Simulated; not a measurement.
# SiCl4: one candidate structure

Where does SiCl4 go from the start given, structure listed in a database for this formula (P2_1/c, No. 14)?

Computed with an electronic-structure code (DFT PBE, scalar-relativistic, plane waves, PAW, unless a step's input says otherwise).

## Step 1: Starting point

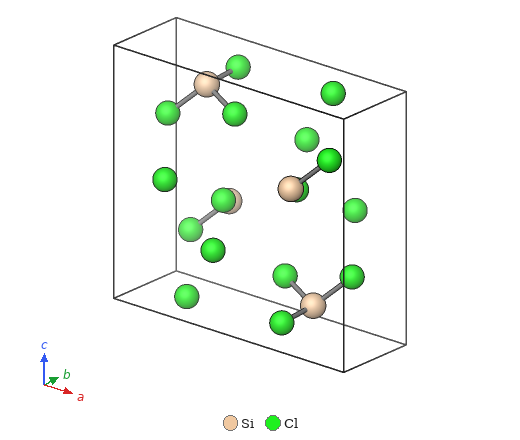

The starting structure, seen slightly off an axis (silicon light orange, chlorine green).

As a file:

```xyz
20
Lattice="9.7912 0.0000 0.0000 0.0000 6.4390 0.0000 -2.2774 0.0000 9.6262" Properties=species:S:1:pos:R:3 pbc="T T T"
Si    5.8821    0.4591    6.1984
Si    0.4930    3.6786    8.2409
Si    1.6317    5.9800    3.4278
Si    7.0208    2.7605    1.3853
Cl    4.1746    5.9498    6.7224
Cl    2.2004    2.7303    7.7169
Cl    3.3391    0.4892    2.9038
Cl    5.3133    3.7087    1.9093
Cl    7.1628    0.4325    7.7613
Cl   -0.7877    3.6520    6.6780
Cl    0.3510    6.0065    1.8649
Cl    8.3015    2.7870    2.9482
Cl    6.7204    5.9567    4.6200
Cl    1.9321    2.7372    0.1931
Cl    0.7934    0.4823    5.0062
Cl    5.5817    3.7018    9.4331
Cl    5.4551    2.3699    5.6994
Cl    0.9199    5.5894    8.7399
Cl    2.0586    4.0691    3.9268
Cl    6.5938    0.8496    0.8863
```

## Step 2: Probe: one point at the start

The input, input.yaml:

```yaml
crystal:
  lattice:
    - [9.7911657555, 0.0, 0.0]
    - [0.0, 6.43901036, 0.0]
    - [-2.2774175732, 0.0, 9.6262160343]
  atoms:
    - { symbol: Si, position: [0.75052458, 0.07129218, 0.643908] }
    - { symbol: Si, position: [0.24947542, 0.57129218, 0.856092] }
    - { symbol: Si, position: [0.24947542, 0.92870782, 0.356092] }
    - { symbol: Si, position: [0.75052458, 0.42870782, 0.143908] }
    - { symbol: Cl, position: [0.58880088, 0.92402329, 0.69834476] }
    - { symbol: Cl, position: [0.41119912, 0.42402329, 0.80165524] }
    - { symbol: Cl, position: [0.41119912, 0.07597671, 0.30165524] }
    - { symbol: Cl, position: [0.58880088, 0.57597671, 0.19834476] }
    - { symbol: Cl, position: [0.91908897, 0.06717179, 0.80626487] }
    - { symbol: Cl, position: [0.08091103, 0.56717179, 0.69373513] }
    - { symbol: Cl, position: [0.08091103, 0.93282821, 0.19373513] }
    - { symbol: Cl, position: [0.91908897, 0.43282821, 0.30626487] }
    - { symbol: Cl, position: [0.79800281, 0.92510178, 0.47993664] }
    - { symbol: Cl, position: [0.20199719, 0.42510178, 0.02006336] }
    - { symbol: Cl, position: [0.20199719, 0.07489822, 0.52006336] }
    - { symbol: Cl, position: [0.79800281, 0.57489822, 0.97993664] }
    - { symbol: Cl, position: [0.69486253, 0.36805757, 0.59207285] }
    - { symbol: Cl, position: [0.30513747, 0.86805757, 0.90792715] }
    - { symbol: Cl, position: [0.30513747, 0.63194243, 0.40792715] }
    - { symbol: Cl, position: [0.69486253, 0.13194243, 0.09207285] }
basis:
  ecutwfc: 420
kpoints:
  mp_grid: { grid: [2, 4, 2] }
hamiltonian:
  xc: pbe
scf:
  occupations: { method: gaussian, width: 0.1 }
  lower_state_search: "off"
output:
  forces: true
  stress: true
  eigenvalues: true
```

Run with:

```bash
$ dft run input.yaml --threads 4 --pin off --max-ram 10240MiB --backend cpu --events-out ev --progress --plain --runs-dir out
```

The log of the run, cut to the lines that bear on the results:

```text
[...]
SCF converged after 6 iterations
Free energy (F): -19840.004629 eV
[...]
E sigma→0 (E₀):  -19840.004629 eV
Fermi energy:    2.117756 eV
[...]
--- Forces (eV/Å), atoms counted from 1 ---
  atom   1  Si    -0.01697030    -0.01177605     0.00866415
  atom   2  Si     0.01697030    -0.01177605    -0.00866415
  atom   3  Si     0.01697030     0.01177605    -0.00866415
  atom   4  Si    -0.01697030     0.01177605     0.00866415
  atom   5  Cl    -0.23737405    -0.14342378     0.07778179
  atom   6  Cl     0.23737405    -0.14342378    -0.07778179
  atom   7  Cl     0.23737405     0.14342378    -0.07778179
  atom   8  Cl    -0.23737405     0.14342378     0.07778179
[...]
--- Stress (GPa, compression-positive) ---
        1.584844      -0.000000       0.027164
       -0.000000       1.624098      -0.000000
        0.027164      -0.000000       1.568412
  P = ⅓ Tr σ = 1.5925 GPa (15.925 kbar)
--- Band table (eV; the first three rows and the last of 12) ---
[...]
```

Run time: 9.3 s. Hardware: 4 threads of Arm Neoverse V2, shared host; peak memory 1.6 GiB.

Read-out: pressure 1.6 GPa, largest force 0.32 eV/Å, gap on this mesh 5.60 eV. By this gap the next run takes a mesh of 4×4×4 and a smearing of 0.02 eV.

## Step 3: Relaxing cell and atoms

Changes to input.yaml since step 2:

```diff
@@ -29,3 +29,3 @@
 kpoints:
-  mp_grid: { grid: [2, 4, 2] }
+  mp_grid: { grid: [4, 4, 4] }
 hamiltonian:
@@ -33,4 +33,3 @@
 scf:
-  occupations: { method: gaussian, width: 0.1 }
-  lower_state_search: "off"
+  occupations: { method: gaussian, width: 0.02 }
 output:
@@ -39 +38,6 @@
   eigenvalues: true
+relax:
+  adjacent_minimum: "off"
+  f_tol: 0.01
+  max_steps: 80
+  cell: { stress_tol: 0.05 }
```

Run with:

```bash
$ dft run input.yaml --threads 4 --pin off --max-ram 10240MiB --backend cpu --events-out ev --progress --plain --runs-dir out
```

The log of the run:

```text
Warning: RAYON_NUM_THREADS=4 ignored (pool sized by the plan → 4); use --threads N
Engine: dft, aarch64-unknown-linux-gnu
Pseudopotentials: kind: paw
Pseudopotential: Si, paw, valence charge 4, recommended cutoff 420 eV (normal), Si.paw
Pseudopotential: Cl, paw, valence charge 7, recommended cutoff 420 eV (normal), Cl.paw
Functional definition: PBE
  parameter kappa = 0.804
  parameter beta = 0.06672455060314922
  exchange = pbe_x(kappa = kappa, mu = beta*pi^2/3)
  correlation = pbe_c(beta = beta)
Crystal: 20 atoms, lattice volume = 606.889 Å³
Basis set: ecut = 420 eV, 11887 PW (Γ), exchange–correlation on 144×90×144 points (8 copies of the dense FFT grid, shifted against one another)
Bands: 84, of which v1, the nominal top of the filled ones, is band 64 counted from 1 (63 counted from 0)
Symmetry: 4 space group operations
Space group: P21/c (ITA 14), of the structure as read, at distance tolerance 8.5e-5 Å
k-points: 30 of 64
Non-local potential: Si, projectors of the file, l = 0: 2, l = 1: 2, l = 2: 2
Non-local potential: Cl, projectors of the file, l = 0: 2, l = 1: 2, l = 2: 2
PAW form: soft (Blöchl's): semilocal exchange-correlation on the pseudo side does not see the compensation charge
PAW one-centre angular grid: Si, 110 points (default); XC on 64 Gauss nodes
PAW one-centre angular grid: Cl, 110 points (default); XC on 64 Gauss nodes
Initial density: superposition of atomic densities (neutral atoms: chi_scale 0, normalization atom), corrected by the library's trained network
Initial wavefunctions: pseudopotential atomic-orbital guess
Functional: x = pbe(κ = 0.804, μ = 0.2195149727645171), c = pbe(β = 0.06672455060314922)
SCF iter   1: F=—  HF=-19840.011274 eV  |F-HF|=—  |Δ(HF+E_count)|=         —  Δρ=6.27e-4  dr2=1.80e-3  ethr=1.77e-3  ⟨swp⟩=8.1  Hψ=12866  notcnv=0  defer=65
preconditioner: auto → Resta (q_TF=auto, 2.105 Å⁻¹)  ε∞=3.0  [insulator: Δε(μ)=5.598 eV  Ē_g=12.156 eV  σ=0.020 eV  W_gap=1.00  n_scr=92 (ndim 8)  ℏωp=17.1 eV  f_vac=0.105  D(μ)=0.00/eV (n_scr^D=0)  ε∞_Penn≈3.0]
SCF iter   2: F=—  HF=-19840.003964 eV  |F-HF|=—  |Δ(HF+E_count)|=   7.31e-3  Δρ=3.19e-4  dr2=4.03e-4  ethr=1.40e-6  ⟨swp⟩=3.2  Hψ=5635  notcnv=0  defer=479
SCF iter   3: F=—  HF=-19840.004337 eV  |F-HF|=—  |Δ(HF+E_count)|=   3.73e-4  Δρ=1.09e-4  dr2=7.87e-5  ethr=3.15e-7  ⟨swp⟩=2.0  Hψ=3480  notcnv=0  defer=479
SCF iter   4: F=—  HF=-19840.004670 eV  |F-HF|=—  |Δ(HF+E_count)|=   3.33e-4  Δρ=3.35e-5  dr2=8.84e-6  ethr=6.15e-8  ⟨swp⟩=3.2  Hψ=4647  notcnv=0  defer=479
SCF iter   5: F=—  HF=-19840.004678 eV  |F-HF|=—  |Δ(HF+E_count)|=   8.36e-6  Δρ=8.23e-6  dr2=5.26e-7  ethr=6.91e-9  ⟨swp⟩=2.0  Hψ=3380  notcnv=0  defer=479
SCF iter   6: F=-19840.004679 eV  HF=-19840.004679 eV  |F-HF|=1.52e-8  |Δ(HF+E_count)|=   8.39e-7  Δρ=1.99e-6  dr2=3.24e-8  ethr=7.81e-11  ⟨swp⟩=17.3  Hψ=16016  notcnv=0
SCF 1 converged in 6 iterations: F = -19840.004679 eV  dr2 = 3.24e-8
relax step   1: F+E_penalty+E_count = -19840.00467909 eV  Δ(F+E_penalty+E_count) = +0.000e0 eV  max|allowed force component| = 2.997e-1 eV/Å  Δτ_max = 0.0000 Å  P = +1.592 GPa  Ω = 606.889 Å³  (6 SCF iters, dr2 threshold 1.00e-7 eV, accepted)
[... from here on, the SCF cycles and remarks between the steps are left out ...]
relax step   2: F+E_penalty+E_count = -19840.25675928 eV  Δ(F+E_penalty+E_count) = -2.521e-1 eV  max|allowed force component| = 4.805e-2 eV/Å  Δτ_max = 0.0846 Å  P = +0.373 GPa  Ω = 679.965 Å³  energy of the carried Pulay correction = -2.064e-3 eV  (6 SCF iters, dr2 threshold 2.00e-6 eV, accepted)
relax step   3: F+E_penalty+E_count = -19840.31536495 eV  Δ(F+E_penalty+E_count) = -5.861e-2 eV  max|allowed force component| = 9.856e-2 eV/Å  Δτ_max = 0.0898 Å  P = +0.240 GPa  Ω = 759.424 Å³  energy of the carried Pulay correction = -4.059e-3 eV  (6 SCF iters, dr2 threshold 4.16e-7 eV, accepted)
relax step   4: F+E_penalty+E_count = -19840.32009415 eV  Δ(F+E_penalty+E_count) = -4.729e-3 eV  max|allowed force component| = 1.918e-2 eV/Å  Δτ_max = 0.0216 Å  P = -0.042 GPa  Ω = 764.633 Å³  energy of the carried Pulay correction = -4.182e-3 eV  (5 SCF iters, dr2 threshold 6.07e-7 eV, accepted)
relax step   5: F+E_penalty+E_count = -19840.32077622 eV  Δ(F+E_penalty+E_count) = -6.821e-4 eV  max|allowed force component| = 1.700e-3 eV/Å  Δτ_max = 0.0164 Å  P = +0.000 GPa  Ω = 764.561 Å³  energy of the carried Pulay correction = -4.180e-3 eV  (6 SCF iters, dr2 threshold 2.30e-8 eV, accepted)
relax step   6: F+E_penalty+E_count = -19840.32154433 eV  Δ(F+E_penalty+E_count) = -7.681e-4 eV  max|allowed force component| = 1.433e-2 eV/Å  Δτ_max = 0.0453 Å  P = +0.028 GPa  Ω = 765.322 Å³  energy of the carried Pulay correction = -4.198e-3 eV  (9 SCF iters, accepted)
relax step   7: F+E_penalty+E_count = -19840.32169131 eV  Δ(F+E_penalty+E_count) = -1.470e-4 eV  max|allowed force component| = 6.329e-3 eV/Å  Δτ_max = 0.0173 Å  P = +0.013 GPa  Ω = 765.780 Å³  energy of the carried Pulay correction = -4.209e-3 eV  (6 SCF iters, dr2 threshold 1.28e-8 eV, accepted)
relax step   8: F+E_penalty+E_count = -19840.32172884 eV  Δ(F+E_penalty+E_count) = -3.753e-5 eV  max|allowed force component| = 3.155e-3 eV/Å  Δτ_max = 0.0112 Å  P = -0.004 GPa  Ω = 766.048 Å³  energy of the carried Pulay correction = -4.215e-3 eV  (8 SCF iters, accepted)
relax step   9: F+E_penalty+E_count = -19840.34506205 eV  Δ(F+E_penalty+E_count) = -2.333e-2 eV  max|allowed force component| = 4.474e-3 eV/Å  Δτ_max = 0.0000 Å  P = +0.043 GPa  Ω = 766.048 Å³  stress off target by 5.45e-2 GPa  SCF on the basis re-selected at this cell (its energy is not comparable with the rows above)  (6 SCF iters)
relax step  10: F+E_penalty+E_count = -19840.34714488 eV  Δ(F+E_penalty+E_count) = -2.083e-3 eV  max|allowed force component| = 6.227e-3 eV/Å  Δτ_max = 0.0246 Å  P = +0.027 GPa  Ω = 773.909 Å³  energy of the carried Pulay correction = -2.010e-4 eV  (7 SCF iters, dr2 threshold 7.43e-9 eV, accepted)
relax step  11: F+E_penalty+E_count = -19840.35000715 eV  Δ(F+E_penalty+E_count) = -2.862e-3 eV  max|allowed force component| = 1.093e-2 eV/Å  Δτ_max = 0.0581 Å  P = +0.022 GPa  Ω = 800.752 Å³  energy of the carried Pulay correction = -1.094e-3 eV  (9 SCF iters, accepted)
relax step  12: F+E_penalty+E_count = -19840.34997794 eV  Δ(F+E_penalty+E_count) = +2.921e-5 eV  max|allowed force component| = 1.646e-3 eV/Å  Δτ_max = 0.0065 Å  P = +0.001 GPa  Ω = 805.709 Å³  energy of the carried Pulay correction = -1.300e-3 eV  (6 SCF iters, dr2 threshold 7.47e-9 eV, accepted)
relax step  13: F+E_penalty+E_count = -19840.35138947 eV  Δ(F+E_penalty+E_count) = -1.412e-3 eV  max|allowed force component| = 1.620e-3 eV/Å  Δτ_max = 0.0000 Å  P = +0.001 GPa  Ω = 805.709 Å³  stress off target by 6.48e-3 GPa  SCF on the basis re-selected at this cell (its energy is not comparable with the rows above)  (5 SCF iters)
basis re-selected at this cell: Δ(F+E_penalty+E_count) = -1.412e-3 eV, ΔP = +0.000 GPa vs the last step (what re-selecting the basis moved, of the pressure what is left beyond the Pulay correction that the steps carried, after the strain that the cell walked since its last selection, with what the two solves' SCF thresholds leave and, on support functions, any second-order correction that the steps lacked; it is no measure of the basis error at this ecutwfc). The dense FFT grid was sized anew with the basis: this SCF ran on 75×48×75 points, the steps before it on 72×48×72, so part of this shift can come from that change (see relax.cell in the input reference). This SCF's stress stands 6.48e-3 GPa from its target on what of the cell is left free (relax.cell.stress_tol is 5.00e-2 GPa) and its largest allowed force component is 1.62e-3 eV/Å (relax.f_tol is 1.00e-2 eV/Å): within both
SCF converged after 5 iterations
Free energy (F): -19840.351389 eV
Harris-Foulkes:  -19840.351389 eV  (|F-HF|=5.09e-11)
Internal energy: -19840.351389 eV  (E = F + TS)
E sigma→0 (E₀):  -19840.351389 eV
Fermi energy:    0.135825 eV
--- Per-component energies (eV) ---
  E_band       = -927.480775
  E_kinetic    = 2742.377959
  E_local      = -6711.558603  (includes V_loc(G=0)·N_el)
  E_nonlocal   = 551.449891
  E_hartree    = 2290.626885
  E_xc         = -1929.932375
  E_vxc        = -2132.522089  (∫ρ·V_xc dr)
  E_paw        = -12598.448193  (= ΣΔE_a)
  E_vpaw       = 41.516888  (= ΣTr[D̂ρ^β])
  E_aug_tail   = 0.001471  (compensation charges beyond the density's cutoff)
  E_ewald      = -4184.868425
  E_smearing   = -0.000000  (= −TS)
  E_closure    = 0.000000  (closes the sum)
  Σ components = -19840.351389   (vs F -19840.351389, Δ=0.00e0)
--- Forces (eV/Å), atoms counted from 1 ---
  atom   1  Si     0.00031255     0.00161991     0.00116269
  atom   2  Si    -0.00031255     0.00161991    -0.00116269
  atom   3  Si    -0.00031255    -0.00161991    -0.00116269
  atom   4  Si     0.00031255    -0.00161991     0.00116269
  atom   5  Cl    -0.00016380    -0.00045421    -0.00018755
  atom   6  Cl     0.00016380    -0.00045421     0.00018755
  atom   7  Cl     0.00016380     0.00045421     0.00018755
  atom   8  Cl    -0.00016380     0.00045421    -0.00018755
  atom   9  Cl     0.00065788    -0.00033639    -0.00048407
  atom  10  Cl    -0.00065788    -0.00033639     0.00048407
  atom  11  Cl    -0.00065788     0.00033639     0.00048407
  atom  12  Cl     0.00065788     0.00033639    -0.00048407
  atom  13  Cl    -0.00060509     0.00034854    -0.00090211
  atom  14  Cl     0.00060509     0.00034854     0.00090211
  atom  15  Cl     0.00060509    -0.00034854     0.00090211
  atom  16  Cl    -0.00060509    -0.00034854    -0.00090211
  atom  17  Cl    -0.00010360    -0.00108472     0.00021693
  atom  18  Cl     0.00010360    -0.00108472    -0.00021693
  atom  19  Cl     0.00010360     0.00108472    -0.00021693
  atom  20  Cl    -0.00010360     0.00108472     0.00021693
  max |Σ_I F_I| component: 2.17e-19 eV/Å
--- Stress (GPa, compression-positive) ---
        0.003978       0.000000      -0.001484
        0.000000      -0.006481       0.000000
       -0.001484       0.000000       0.005312
  P = ⅓ Tr σ = 0.0009 GPa (0.009 kbar)
--- Band table (eV; the first three rows and the last of 30) ---
  k-point 0: bands = ["-16.9832", "-16.9523", "-16.9521", "-16.9434", "-15.8169", "-15.8134", "-15.8123", "-15.7973", "-15.7964", "-15.7945", "-15.7887", "-15.7882", "-15.7865", "-15.7833", "-15.7806", "-15.7801", "-8.4476", "-8.3800", "-8.3697", "-8.3580", "-5.7809", "-5.7288", "-5.7157", "-5.6953", "-5.6919", "-5.6854", "-5.6751", "-5.6688", "-5.6666", "-5.6578", "-5.6335", "-5.5874", "-3.8406", "-3.8302", "-3.8081", "-3.7639", "-3.7536", "-3.7242", "-3.7085", "-3.7064", "-3.6607", "-3.6372", "-3.6278", "-3.5815", "-3.4708", "-3.4572", "-3.4322", "-3.4309", "-3.4060", "-3.3069", "-3.2969", "-3.2956", "-2.8751", "-2.8356", "-2.7871", "-2.7747", "-2.7603", "-2.7333", "-2.7000", "-2.6900", "-2.6884", "-2.6640", "-2.6612", "-2.6584", "2.8912", "3.4193", "3.4209", "3.4935", "4.4756", "4.5516", "4.5585", "4.6071", "4.6545", "4.7265", "4.7422", "4.8226", "4.9033", "4.9049", "4.9108", "4.9347", "4.9511", "5.6802", "5.8083", "6.0180"]
[... 3 lines left out ...]
--- Relaxed structure (11 steps of the walk, 11 accepted, 2 SCFs on fresh bases) ---
  F+E_penalty+E_count = -19840.35138947 eV   max|allowed force component| = 1.620e-3 eV/Å   (the final SCF, on the basis selected at the relaxed cell)
  cell:  # Å, volume = 805.7093 Å³
    - [10.880107688425111, 3.09288411490514e-17, -0.13929111747386938]
    - [2.0339879188508985e-17, 7.005639149823246, -1.4051825855772606e-16]
    - [-2.6676491327621776, -2.1726654155297417e-16, 10.604697549878052]
  atoms:
    - { symbol: Si, position: [0.7501367593469455, 0.06866330603416576, 0.6619113527968805] }
    - { symbol: Si, position: [0.2498632406530544, 0.5686633060341658, 0.8380886472031193] }
    - { symbol: Si, position: [0.24986324065305443, 0.9313366939658341, 0.33808864720311954] }
    - { symbol: Si, position: [0.7501367593469453, 0.431336693965834, 0.16191135279688043] }
    - { symbol: Cl, position: [0.6052222531147586, 0.9308025674627319, 0.7116490870192325] }
    - { symbol: Cl, position: [0.39477774688524114, 0.43080256746273177, 0.7883509129807674] }
    - { symbol: Cl, position: [0.39477774688524114, 0.06919743253726822, 0.2883509129807674] }
    - { symbol: Cl, position: [0.6052222531147587, 0.569197432537268, 0.21164908701923255] }
    - { symbol: Cl, position: [0.9075251225422768, 0.06647544994064203, 0.8106889049754339] }
    - { symbol: Cl, position: [0.09247487745772305, 0.5664754499406418, 0.689311095024566] }
    - { symbol: Cl, position: [0.09247487745772304, 0.933524550059358, 0.18931109502456606] }
    - { symbol: Cl, position: [0.9075251225422771, 0.43352455005935786, 0.31068890497543394] }
    - { symbol: Cl, position: [0.7895822109392517, 0.9336066953795527, 0.5114160347931951] }
    - { symbol: Cl, position: [0.21041778906074798, 0.43360669537955293, -0.0114160347931952] }
    - { symbol: Cl, position: [0.21041778906074798, 0.06639330462044697, 0.4885839652068047] }
    - { symbol: Cl, position: [0.7895822109392521, 0.5663933046204468, 1.0114160347931953] }
    - { symbol: Cl, position: [0.6979777722525531, 0.3435735537990698, 0.614028533728741] }
    - { symbol: Cl, position: [0.302022227747447, 0.84357355379907, 0.885971466271259] }
    - { symbol: Cl, position: [0.302022227747447, 0.6564264462009298, 0.38597146627125895] }
    - { symbol: Cl, position: [0.6979777722525531, 0.15642644620093007, 0.11402853372874105] }
```

Run time: 6.8 min. Hardware: 4 threads of Arm Neoverse V2, shared host; peak memory 2.6 GiB.

Relaxation path:

| step | energy from step 1 (eV/cell) | largest force component (eV/Å) | pressure (GPa) | volume (Å³) |
| --- | --- | --- | --- | --- |
| 1 | 0.0000 | 0.2997 | 1.59 | 606.89 |
| 2 | -0.2521 | 0.0480 | 0.37 | 679.96 |
| 3 | -0.3107 | 0.0986 | 0.24 | 759.42 |
| 4 | -0.3154 | 0.0192 | -0.04 | 764.63 |
| 5 | -0.3161 | 0.0017 | 0.00 | 764.56 |
| 6 | -0.3169 | 0.0143 | 0.03 | 765.32 |
| 7 | -0.3170 | 0.0063 | 0.01 | 765.78 |
| 8 | -0.3170 | 0.0032 | 0.00 | 766.05 |
| 9 | -0.3404 | 0.0045 | 0.04 | 766.05 |
| 10 | -0.3425 | 0.0062 | 0.03 | 773.91 |
| 11 | -0.3453 | 0.0109 | 0.02 | 800.75 |
| 12 | -0.3453 | 0.0016 | 0.00 | 805.71 |
| 13 | -0.3467 | 0.0016 | 0.00 | 805.71 |

Step 1 is the start. Steps 9, 13 each repeat the geometry before them on a plane-wave basis chosen anew, so the energy can jump there without any move.

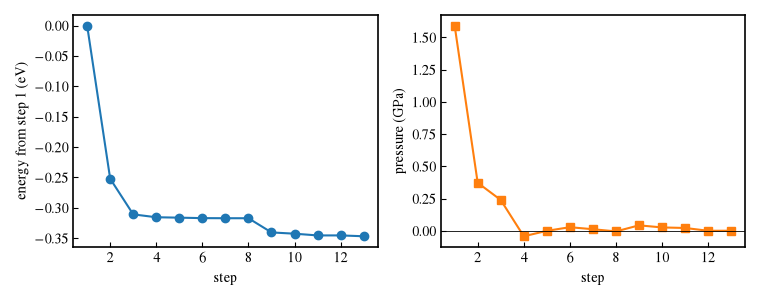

Energy and pressure along the relaxation.

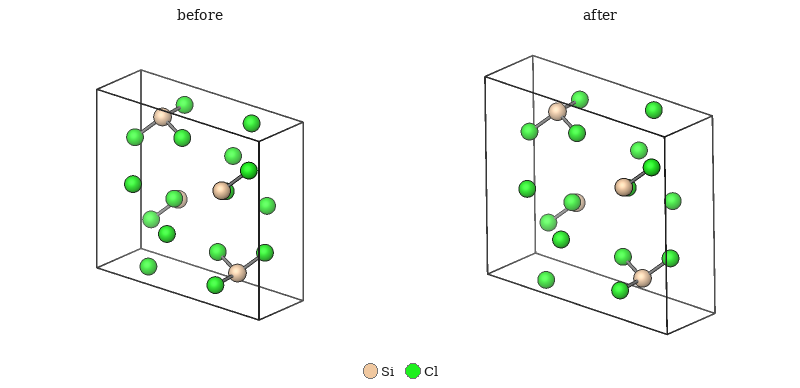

The structure before (left) and after (right) the relaxation, drawn at the same scale.

|  | before | after | change |
| --- | --- | --- | --- |
| a (Å) | 9.791 | 10.881 | +11.1 % |
| b (Å) | 6.439 | 7.006 | +8.8 % |
| c (Å) | 9.892 | 10.935 | +10.5 % |
| β (°) | 103.31 | 104.85 | +1.5 % |
| volume (Å³/atom) | 30.34 | 40.29 | +32.8 % |
| shortest distance (Å) | 2.020 | 2.037 | +0.8 % |
| space group (0.01 Å) | P2_1/c | P2_1/c | same |

The end holds layers, chains or molecules that no bond joins, and this functional has no dispersion term, so the space between them comes out too large.

Forces and stress were held to the start's 4 operations: a distortion of lower symmetry was not tested.

(Continued in part 2 of 3.)
